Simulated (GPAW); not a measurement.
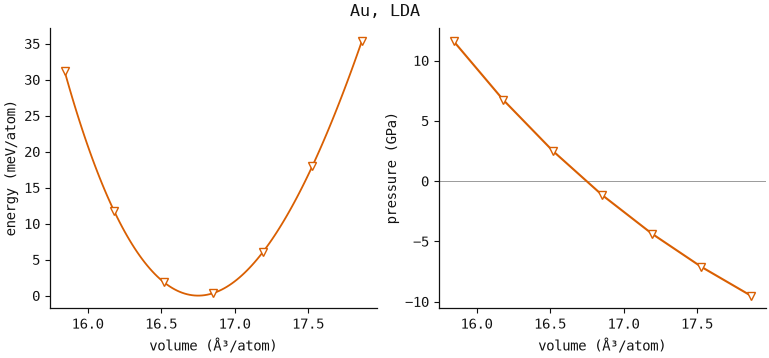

The plot gives the computed energy and pressure against volume for Au, space group Fm-3m (No. 225).

Starting cell:
```
Au
1.0
     2.87792    0.00000    0.00000
     1.43896    2.49236    0.00000
     1.43896    0.83079    2.34982
Au
1
Direct
  0.00000 0.00000 0.00000
```

Computed with GPAW 26.7.0: PAW DFT in plane waves, on a grid or in atomic orbitals, no spin polarisation; energies at scaled volumes of the given cell, shape and fractions fixed, counted from the fit's minimum, third-order Birch-Murnaghan fit. Level: LDA. Hubbard U: Au d 3 eV.

- k mesh: 11×11×11
- occupations: Fermi–Dirac
- smearing width: 0.05 eV
- potentials: GPAW PAW data sets (gpaw data 1.2.1)
- wave cutoff: 600 eV
- program settings: basis pw

Give the values behind the plot as a table.

```
volume (Å³/atom)  energy (meV/atom)  pressure (GPa)
           15.84              31.17           11.61
           16.18              11.75            6.75
           16.52               1.88            2.52
           16.85               0.34           -1.16
           17.19               6.02           -4.35
           17.53              17.97           -7.11
           17.87              35.33           -9.50
```

Keep in mind: spin-orbit coupling left out, heavy elements.

Cost: the LDA+U equation of state behind this took 70 s of wall time on one thread of Arm Neoverse V1. The host was shared with other jobs, which can slow a run.
